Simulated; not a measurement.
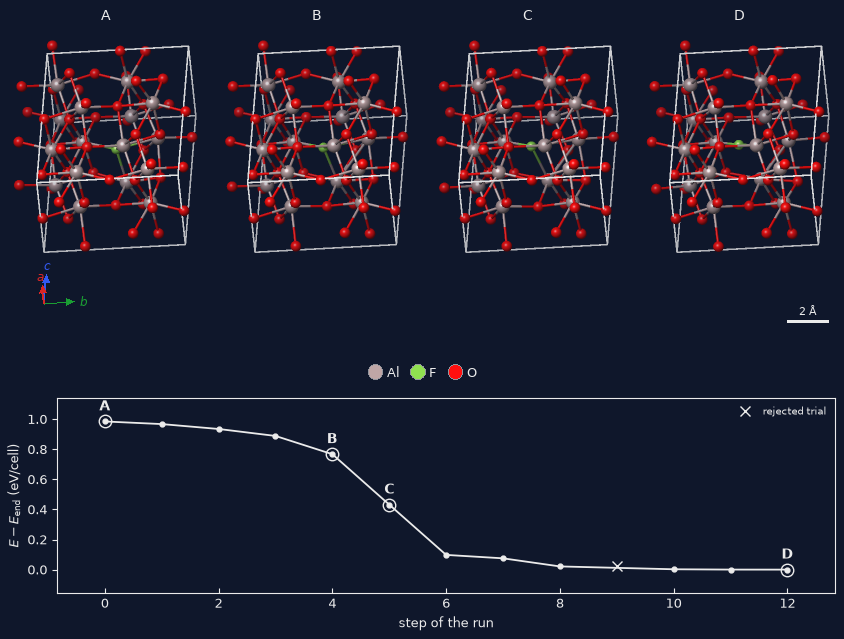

Frames of a relaxation of a defect cell of composition Al16O23F (cell charge −1), marked on the history of the run. The picture is a ball-and-stick view of the cell of the calculation (origin shifted), seen from a free direction.

Case: F on a O site (e), charge -1, atoms relaxed at the host's cell.

All numbers below come from DFT PBEsol, scalar-relativistic, plane waves, PAW. Settings: plane-wave cutoff 420 eV; k-point mesh 2 × 2 × 2; occupations gaussian; smearing width 0.01 eV; mesh shifted by (0.5, 0.5, 0.5); no spin polarisation; atoms relaxed in a fixed cell; force threshold 0.025 eV/Å; at most 45 steps.

Question: Describe the path.

Answer: The energy falls by 0.985 eV per cell of the calculation in 11 accepted moves (12 points after the start). The largest force component goes from 0.24 to 0.01 eV/Å. The line search rejected the trial step at point 9 of the run, counted from 0. The F atom moves most: 0.67 Å along [1 −1 0]. Largest moves by element: F 0.67 Å, O 0.28 Å, Al 0.17 Å. The lattice vectors keep their values. Among the contacts that change: Al–F 2.182 → 2.615 Å, Al–Al 2.797 → 2.458 Å, Al–F 1.915 → 1.732 Å, Al–O 1.886 → 1.765 Å. Among the angles between lasting bonds that change: Al–F–Al 128.3° → 169.4°, F–Al–O 85.8° → 103.9°, Al–O–Al 90.4° → 73.5°. From step 0 to 4: the F atom moves most (0.24 Å), energy −0.218 eV per cell of the calculation. From step 4 to 5: the F atom moves most (0.19 Å), energy −0.335 eV per cell of the calculation. From step 5 to 12: the F atom moves most (0.23 Å), energy −0.432 eV per cell of the calculation.

```csv
step,"E − E(0), meV/atom","largest force component, eV/Å",note
0,0.00,0.2413,
1,-0.44,0.1825,
2,-1.25,0.3272,
3,-2.41,0.5497,
4,-5.44,1.2357,
5,-13.82,1.4779,
6,-22.17,0.3957,
7,-22.74,0.5150,
8,-24.09,0.4036,
9,-23.96,0.6653,rejected
10,-24.56,0.0621,
11,-24.61,0.0256,
12,-24.62,0.0102,
```

Limits of the set-up: the periodic images lie only 7.0 Å apart, so the values are limited by the cell's size; the cell is charged, on a uniform background, and energies carry no finite-size correction.

Run time: the PBEsol relaxation behind this (40 atoms in its input) took 2.6 min of wall time on 4 threads of Arm Neoverse N1, with a peak memory of 0.93 GiB. The command was `dft run input.yaml --threads 4 --pin off --max-ram 10240MiB --backend cpu --events-out ev --progress --plain --runs-dir out`. The machine was shared with other jobs. The program was a development build.
